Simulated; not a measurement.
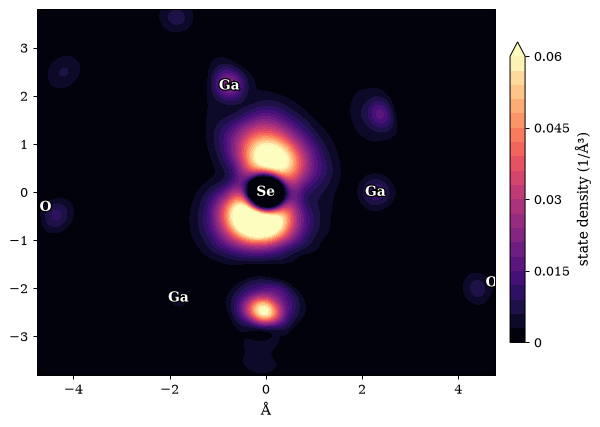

Figure. Se on an oxygen site in Ga2O3 (40-site supercell, relaxed). Density of the Kohn–Sham states between −1.39 and −0.78 eV from the Fermi level (set midway between the highest filled and lowest empty level), scaled to one electron: a map on a plane through the defect site (centre) and two of its neighbours; periodic copies of the defect may show near the edges.

Host space group C2/m; k mesh 2×2×1, Gaussian smearing of 0.05 eV; spin-polarised. The Se atom has relaxed 0.5 Å away from where it was put; distances are from its end position. Periodic copies of the defect are only 6.1 Å apart, so its states may overlap. The defect started at one place with small seeded moments; other sites and spin states weren't tried.

These are results of DFT PBE, scalar-relativistic, plane waves, PAW, not measurements.

Core electrons are frozen (PAW), so the fields are smoothed inside the atomic spheres.

**Is this a localised defect state, and where does it sit?**

The summed density of these states is localised: about 80 % of it stands above the even share that like atoms far from the site hold, and about 45 % lies on the four atoms within 2.4 Å of the site, out of 40. The largest shares are on the Se atom at the site (40 %), two O atoms 2.7 Å from the site (20 % together) and one O atom 3.1 Å from the site (under 10 %).
Shares are sums over atomic cells sized by the Bader volumes.
Projected on a minimal set of atomic orbitals, a measure other than the cells, its character is O 2p (50 %) and Se 4p (40 %).
The window holds 3.5 one-electron states a cell.
The perfect supercell's gap on this k mesh is 2.4 eV (semilocal functionals narrow gaps, and a coarse mesh can miss the band edges).

Run times: 110 s (state densities), 14 s (perfect supercell) and 4.1 min (neutral defect), on 4 threads of Arm Neoverse N1, on a shared host.
